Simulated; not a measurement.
**Mending a single-point calculation on AlGa$_{3}$N$_{4}$**

System: AlGa$_{3}$N$_{4}$ (8 atoms in the cell).
Method of run A: DFT, r2SCAN, plane waves, PAW.

The structure derives from a Materials Project entry. Text and figures count atoms from 1; the logs count them from 0 in places.

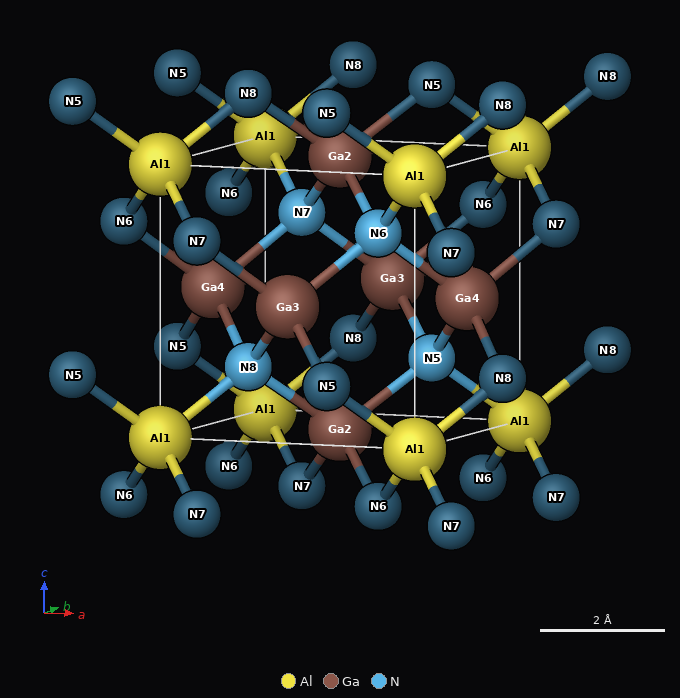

**Figure 1.** The input geometry (ball-and-stick view of the cell of the calculation, seen slightly off an axis; neighbours outside the cell are drawn fainter; atoms are numbered from 1 in the order of the input). Near neighbours in the crystal (not all of them lie inside the picture): Al has 4 N at 1.89 Å; Ga has 4 N at 1.95 Å; N has 1 Al at 1.89 Å and 3 Ga at 1.95 Å.

Input, run A:
```yaml
crystal:
  lattice:
    - [4.4653444451, 0.0, 0.0]
    - [0.0, 4.4653444451, 0.0]
    - [0.0, 0.0, 4.4653444451]
  atoms:
    - { symbol: Al, position: [0.0, 0.0, 0.0] }
    - { symbol: Ga, position: [0.5, 0.5, 0.0] }
    - { symbol: Ga, position: [0.5, 0.0, 0.5] }
    - { symbol: Ga, position: [0.0, 0.5, 0.5] }
    - { symbol: "N", position: [0.7553510551, 0.7553510551, 0.2446489449] }
    - { symbol: "N", position: [0.7553510551, 0.2446489449, 0.7553510551] }
    - { symbol: "N", position: [0.2446489449, 0.7553510551, 0.7553510551] }
    - { symbol: "N", position: [0.2446489449, 0.2446489449, 0.2446489449] }
basis:
  ecutwfc: 500
kpoints:
  mp_grid: { grid: [6, 6, 6] }
hamiltonian:
  xc: r2scan
scf:
  occupations: { method: gaussian, width: 0.02 }
  max_iter: many
output:
  forces: true
  eigenvalues: true
  stress: true
```

Launched with:
```bash
dft run input.yaml --threads 2 --pin off --max-ram 5120MiB --backend cpu --events-out ev --progress --plain --runs-dir out
```

Hardware: 2 threads of Intel Xeon @ 2.50GHz (Skylake/Cascade Lake), 189 GiB of memory available, shared host.

Output (run A):
```
Error: YAML parse error: error: line 23 column 13: invalid u64
  --> <input>:23:13
   |
21 | scf:
22 |   occupations: { method: gaussian, width: 0.02 }
23 |   max_iter: many
   |             ^ invalid u64
24 | output:
25 |   forces: true
   |
```

> What went wrong, and how is the input to be mended?

The input was spoiled on purpose: a value of the wrong type. The program refused the input: “YAML parse error: error: line 23 column 13: invalid u64 --> <input>:23:13 | 21 | scf: 22 | occupations: { method: gaussian, width: 0.02 } 23 | max_iter: many | ^ invalid u64 24 | output: 25 | forces: true |”

A run of the same system that converges differs from this input as follows (lines with − go, lines with + come):
```diff
-  max_iter: many
```

Output, shortened to warnings, some set-up lines, iterations and results (run B):
```
Basis set: ecut = 500 eV, 2301 PW (Γ), exchange–correlation on 144×144×144 points (64 copies of the dense FFT grid, shifted against one another)
Symmetry: 24 space group operations
k-points: 20 of 216 (time reversal used)
Initial density: superposition of atomic densities (neutral atoms: chi_scale 0, normalization atom), corrected by the library's trained network
[...]
SCF iter   1: F=—  HF=-13457.387321 eV  |F-HF|=—  |Δ(HF+E_count)|=         —  Δρ=1.12e-2  dr2=5.23e-2  dr2_τ=4.39e-1  ethr=1.77e-3  ⟨swp⟩=6.5  Hψ=3140  notcnv=0
SCF iter   2: F=—  HF=-13457.552522 eV  |F-HF|=—  |Δ(HF+E_count)|=   1.65e-1  Δρ=5.55e-3  dr2=1.92e-2  dr2_τ=4.67e-4  ethr=8.43e-5  ⟨swp⟩=3.0  Hψ=1745  notcnv=0  defer=67
SCF iter   3: F=—  HF=-13457.550903 eV  |F-HF|=—  |Δ(HF+E_count)|=   1.62e-3  Δρ=3.40e-3  dr2=4.90e-3  dr2_τ=2.15e-4  ethr=3.09e-5  ⟨swp⟩=3.0  Hψ=1369  notcnv=0  defer=47
SCF iter   4: F=—  HF=-13457.550696 eV  |F-HF|=—  |Δ(HF+E_count)|=   2.07e-4  Δρ=3.13e-4  dr2=6.50e-5  dr2_τ=2.89e-5  ethr=7.91e-6  ⟨swp⟩=2.6  Hψ=1275  notcnv=0  defer=47
SCF iter   5: F=—  HF=-13457.550726 eV  |F-HF|=—  |Δ(HF+E_count)|=   3.00e-5  Δρ=1.43e-4  dr2=1.00e-5  dr2_τ=1.15e-6  ethr=1.05e-7  ⟨swp⟩=2.0  Hψ=1263  notcnv=0  defer=47
SCF iter   6: F=—  HF=-13457.550732 eV  |F-HF|=—  |Δ(HF+E_count)|=   6.58e-6  Δρ=3.87e-5  dr2=1.55e-6  dr2_τ=7.23e-8  ethr=1.61e-8  ⟨swp⟩=3.0  Hψ=1314  notcnv=0  defer=47
SCF iter   7: F=—  HF=-13457.550732 eV  |F-HF|=—  |Δ(HF+E_count)|=   1.84e-7  Δρ=1.17e-5  dr2=1.19e-7  dr2_τ=9.17e-9  ethr=2.51e-9  ⟨swp⟩=2.2  Hψ=1251  notcnv=0  defer=47
SCF iter   8: F=-13457.550732 eV  HF=-13457.550732 eV  |F-HF|=2.89e-9  |Δ(HF+E_count)|=   1.27e-8  Δρ=3.30e-6  dr2=9.50e-9  dr2_τ=1.06e-10  ethr=1.61e-10  ⟨swp⟩=8.3  Hψ=2712  …
SCF 1 converged in 8 iterations: F = -13457.550732 eV  dr2 = 9.50e-9
SCF converged after 8 iterations
Free energy (F): -13457.550732 eV
Harris-Foulkes:  -13457.550732 eV  (|F-HF|=2.89e-9)
Internal energy: -13457.550732 eV  (E = F + TS)
E sigma→0 (E₀):  -13457.550732 eV
Fermi energy:    10.193305 eV
--- Per-component energies (eV) ---
  E_band       = -45.949541
  E_kinetic    = 901.714068
  E_local      = -6515.420495  (includes V_loc(G=0)·N_el)
  E_nonlocal   = 1483.486287
  E_hartree    = 2992.241722
  E_xc         = -464.147820
  E_vxc        = -550.048862  (∫ρ·V_xc dr)
  E_paw        = -7014.167029  (= ΣΔE_a)
  E_vpaw       = -1380.116051  (= ΣTr[D̂ρ^β])
  E_aug_tail   = -0.000037  (compensation charges beyond the density's cutoff)
  E_vtau       = 29.949766  (kinetic-family band-sum trace: ∫τ·v_τ [+ j·A + Jᵃ·Aᵃ] dr)
  E_ewald      = -4839.119852
  E_core_change = -2.137576  (= ΣΔE_core)
  E_smearing   = -0.000000  (= −TS)
  E_closure    = 0.000000  (closes the sum)
  Σ components = -13457.550732   (vs F -13457.550732, Δ=0.00e0)
--- Forces (eV/Å), atoms counted from 1 ---
  atom   1  Al    -0.00000000     0.00000000    -0.00000000
  atom   2  Ga    -0.00000000     0.00000000    -0.00000000
  atom   3  Ga    -0.00000000     0.00000000     0.00000000
  atom   4  Ga    -0.00000000     0.00000000     0.00000000
  atom   5  N     -0.00051146    -0.00051146     0.00051146
  atom   6  N     -0.00051146     0.00051146    -0.00051146
  atom   7  N      0.00051146    -0.00051146    -0.00051146
  atom   8  N      0.00051146     0.00051146     0.00051146
  max |Σ_I F_I| component: 6.47e-17 eV/Å
--- Stress (GPa, compression-positive) ---
        0.008410       0.000000       0.000000
       -0.000000       0.008410      -0.000000
        0.000000      -0.000000       0.008410
  P = ⅓ Tr σ = 0.0084 GPa (0.084 kbar)
```

The two runs side by side:

| quantity | run A | run B |
| --- | --- | --- |
| outcome | refused | converged |
| free energy per atom (eV) | – | −1682.1938 |
| gap on the mesh (eV) | – | 2.82 |
| pressure (GPa) | – | 0.01 |
| volume per atom (Å³) | – | 11.13 |
| largest force (eV/Å) | – | 0.001 |
| SCF iterations | – | 8 |
| irreducible k-points | – | 20 |
| plane waves at Γ | – | 2301 |
